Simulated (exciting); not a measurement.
**TaC: 7 runs along one coordinate**

System: TaC (Fm-3m, 2 atoms in the cell).
Method: Kohn-Sham DFT of a periodic cell, PBE, all-electron LAPW+lo, shipped species files, no spin polarisation (exciting sodium).

The 7 runs differ only in the geometry, by an even scaling of the cell at fixed fractional positions. The structure derives from an entry of the Crystallography Open Database.

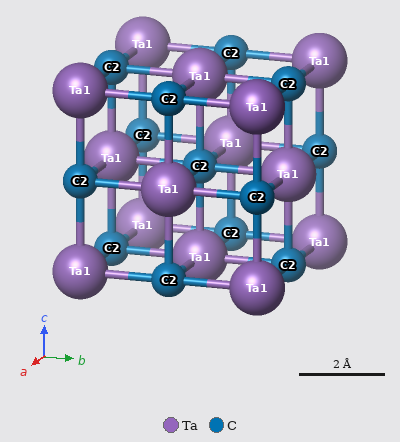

Figure 1. The structure of run 4 (ball-and-stick view of the cell 4 times as large as that of the calculation, set on its symmetry axes, seen slightly off an axis; atoms are numbered from 1 in the order of the input).

### Input of run 4
```
<input>
  <title>TaC</title>
  <structure speciespath="./" tshift="false">
    <crystal scale="1">
      <basevect>0.000000000000 4.200861175043 4.200861175043</basevect>
      <basevect>4.200861175043 0.000000000000 4.200861175043</basevect>
      <basevect>4.200861175043 4.200861175043 0.000000000000</basevect>
    </crystal>
    <species speciesfile="Ta.xml" rmt="2.3">
      <atom coord="0.000000000000 0.000000000000 0.000000000000"/>
    </species>
    <species speciesfile="C.xml" rmt="1.45">
      <atom coord="0.500000000000 0.500000000000 0.500000000000"/>
    </species>
  </structure>
  <groundstate do="fromscratch" ngridk="10 10 10" rgkmax="7.5" gmaxvr="14" lmaxapw="10" lmaxmat="10" lmaxvr="8" xctype="GGA_PBE" stype="Fermi Dirac" swidth="0.00183747" nempty="14" ValenceRelativity="iora*" epsengy="1e-05" epspot="1e-05" maxscl="60" tforce="true" outputlevel="normal"/>
</input>
```

Command:
```bash
OMP_NUM_THREADS=1 exciting_smp
```

Lattice vectors (Å) and fractional positions of run 4:
```
   0.000000    2.223000    2.223000
   2.223000    0.000000    2.223000
   2.223000    2.223000    0.000000
Ta  0.000000  0.000000  0.000000
C   0.500000  0.500000  0.500000
```

Run 2 has the same physical settings and fractional positions; its lattice vectors (Å) are:
```
   0.000000    2.192956    2.192956
   2.192956    0.000000    2.192956
   2.192956    2.192956    0.000000
```

### Results, with one run withheld

```tsv
run	volume per atom (Å³)	free energy per atom, from the lowest run given (meV)
1	10.326	80.10
2	10.546	?
3	10.766	18.78
4	10.985	4.62
5	11.205	0.00
6	11.425	4.14
7	11.645	16.03
```

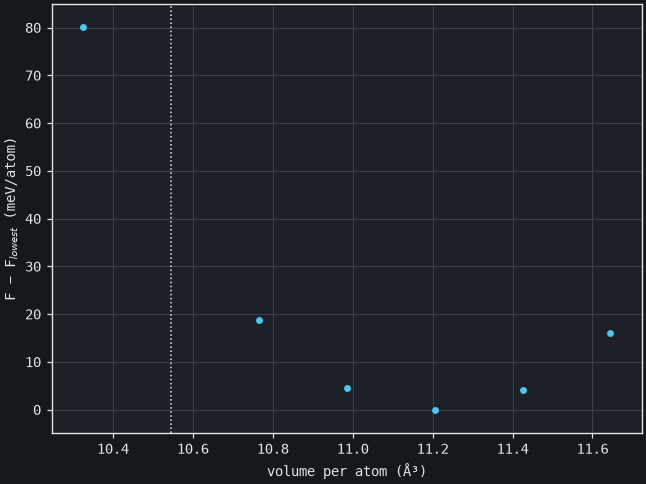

Figure 2. Free energy per atom of the runs given; the dotted line marks run 2.

Fit the runs given and predict run 2.

A cubic polynomial in V^(−2/3) (the Birch–Murnaghan form), fitted to the 6 runs given, misses them by at most 0.04 meV per atom. With x = V^(−2/3) − 0.20164 Å⁻², it reads F = 2.4886 + 2503.2 x + 6.3585e+05 x² + 1.6331e+05 x³ (meV per atom). At run 2 it gives 43.55 meV per atom, and the run itself gives 43.57. The fit has its minimum at 11.208 Å³ per atom, where V d²F/dV² gives 322 GPa: the bulk modulus at this level, since symmetry fixes the shape and the positions.

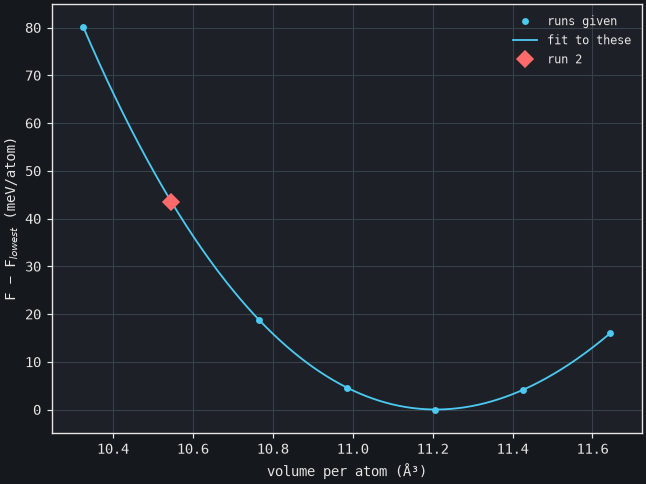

Figure 3. The fit and the withheld run.

### Some lines of the output (run 2)
```
[...]
 DOS at Fermi energy (states/Ha/cell)       :         6.36094648
 Absolute change in total energy   (target) :  0.302375E-03  ( 0.100000E-04)
 Total energy                               :    -15664.26296656
 Fermi energy                               :         0.60377082
 DOS at Fermi energy (states/Ha/cell)       :         6.36094106
 Absolute change in total energy   (target) :  0.695923E-04  ( 0.100000E-04)
 Total energy                               :    -15664.26296065
 DOS at Fermi energy (states/Ha/cell)       :         6.36093552
 Absolute change in total energy   (target) :  0.591420E-05  ( 0.100000E-04)
 Total energy                               :    -15664.26296228
 DOS at Fermi energy (states/Ha/cell)       :         6.36093654
 Absolute change in total energy   (target) :  0.163398E-05  ( 0.100000E-04)
 Total energy                               :    -15664.26296197
 DOS at Fermi energy (states/Ha/cell)       :         6.36093638
```

Notes: Spin–orbit coupling is left out, which matters for Ta.

Wall time of the runs with 2 atoms in the input: PBE single point, 1.7 min; PBE equation of state (6 runs), 81 s to 2 min each. They ran on one thread of AMD EPYC 9R14 (Zen 4). This isn't a like-for-like benchmark. The hosts were shared with other jobs.
